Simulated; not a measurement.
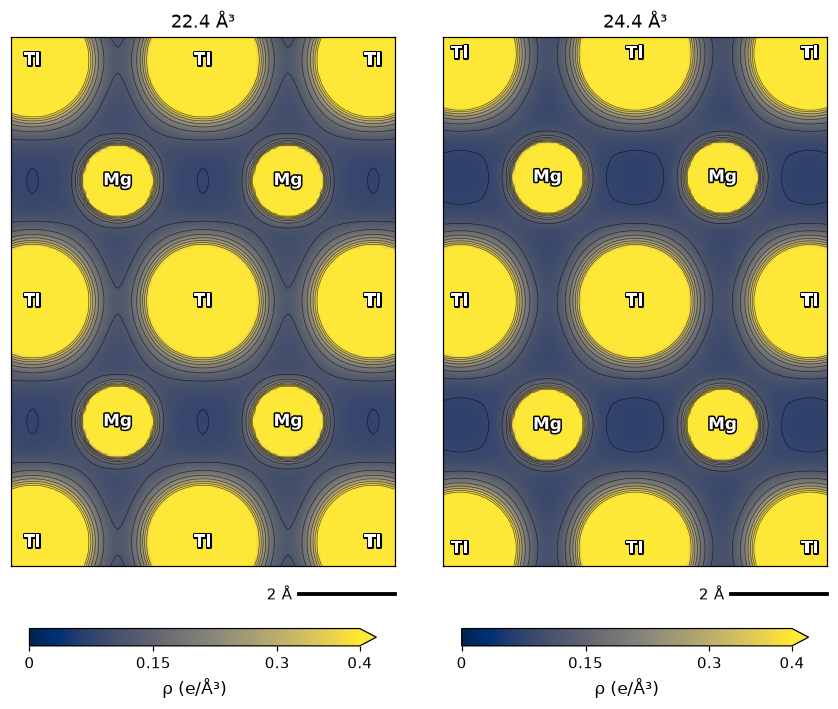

MgTl. The valence pseudo-density of cells scaled evenly to different volumes (given per atom above each panel), on the (101) plane of each (indices in the axes of the cell below), at one length scale and on one colour scale.

The calculation used Kohn-Sham DFT of a periodic cell, PBEsol, built-in PAW.

The density is the valence pseudo-density of a PAW calculation; it isn't the true density close to the nuclei.

The largest cell:

```
Tl Mg
1.0
     3.65203    0.00000    0.00000
     0.00000    3.65203    0.00000
     0.00000    0.00000    3.65203
Tl Mg
1 1
Direct
  0.50000 0.50000 0.50000
  0.00000 0.00000 0.00000
```

| volume (Å³/atom) | Mg–Tl contact in the plane (Å) | ρ at its midpoint (e/Å³) | pressure (GPa) | 
| --- | --- | --- | --- |
| 22.44 | 3.078 | 0.159 | 2.0 | 
| 22.92 | 3.099 | ? | ? | 
| 24.35 | 3.163 | 0.140 | −1.6 | 

Estimate the missing row, and compare with the calculation.

Answer. Over the known rows ln ρ falls by 1.50 per Å of Mg–Tl distance (the line through the two), which gives 0.154 e/Å³ at 3.099 Å; the calculation gives 0.154 e/Å³. For the pressure, a straight line in volume between the neighbouring rows gives 1.1 GPa; the calculation gives 0.9.

Time and hardware: 3 timed runs behind this (PBEsol single point; inputs of 2 atoms) took 0.43 to 0.51 s of wall time each, on 2 threads of Intel Xeon 6975P-C (Granite Rapids). Launch command: `dft run input.yaml --threads 2 --pin off --max-ram 5632MiB --backend cpu --events-out ev --progress --plain --runs-dir out`. The hosts were shared, so the times are rough. The program was a development build.
